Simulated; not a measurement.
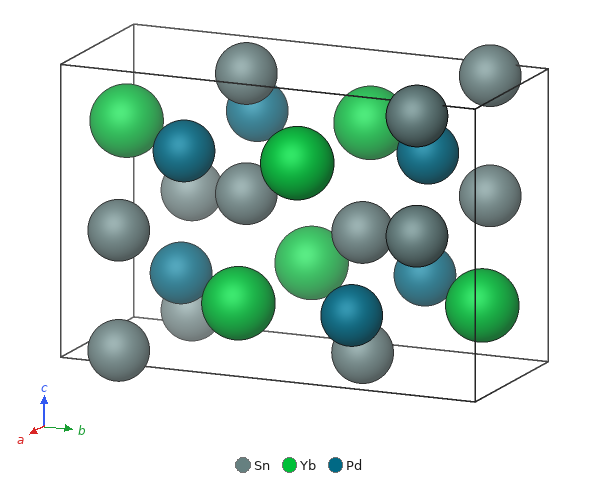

Drawn in the spheres-only manner and seen slightly off an axis. The frame is the conventional unit cell; atoms at its boundary are shown with their periodic copies. Cell: a = 4.424 Å, b = 11.086 Å, c = 7.384 Å, α = 90.00°, β = 90.00°, γ = 90.00°.

Describe the crystal.

- It has the composition YbSn₂Pd.
- It belongs to space group Cmcm (No. 63) and has a base-centred orthorhombic lattice.
- Cell content 4 Yb, 8 Sn, 4 Pd; Z = 4.

Its origin is a structure as deposited in the Crystallography Open Database. Earlier steps of the study may have refined or changed the cell and positions. A calculation with the program used it as input.

The run behind this (8 atoms in its input) took 31 s of wall time on 2 threads (processor not recorded). The program was a development build.
